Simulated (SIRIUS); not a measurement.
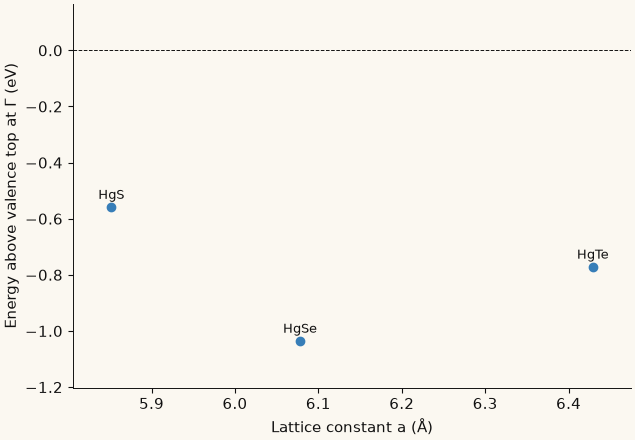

Lowest conduction level at Γ, counted from the valence-band top at Γ, for three zincblende crystals against the lattice constant, each in its database cell. A negative value at Γ means that the s-like level, then filled, lies under the p-like triplet: the bands are inverted and there is no gap. All by SIRIUS LAPW with PBEsol, without spin-orbit coupling, no moments; potentials: all-electron FP-LAPW.

Question: How does the value at Γ change from S to Te?

Answer: HgS −0.56, HgSe −1.04 and HgTe −0.77 eV: it doesn't move in one direction down the group.

| compound | a (Å) | k mesh | Γ (eV) |
| --- | --- | --- | --- |
| HgS | 5.852 | 8×8×8 | −0.56 |
| HgSe | 6.078 | 8×8×8 | −1.04 |
| HgTe | 6.429 | 7×7×7 | −0.77 |

Spin-orbit coupling is left out, which matters for Hg, Te and Se. The usual form of HgS is cinnabar. Whether the bands of zincblende HgS are inverted is disputed; GW and measurements point to a positive gap. The cells aren't all at rest for this functional, so they lie at different pressures.

Cost: 3 timed runs behind this (PBEsol single point; inputs of 2 atoms) took 86 to 94 s of wall time each, on one thread of Arm Neoverse V1 or Intel Xeon Platinum 8488C (Sapphire Rapids). The hosts were shared with other jobs.
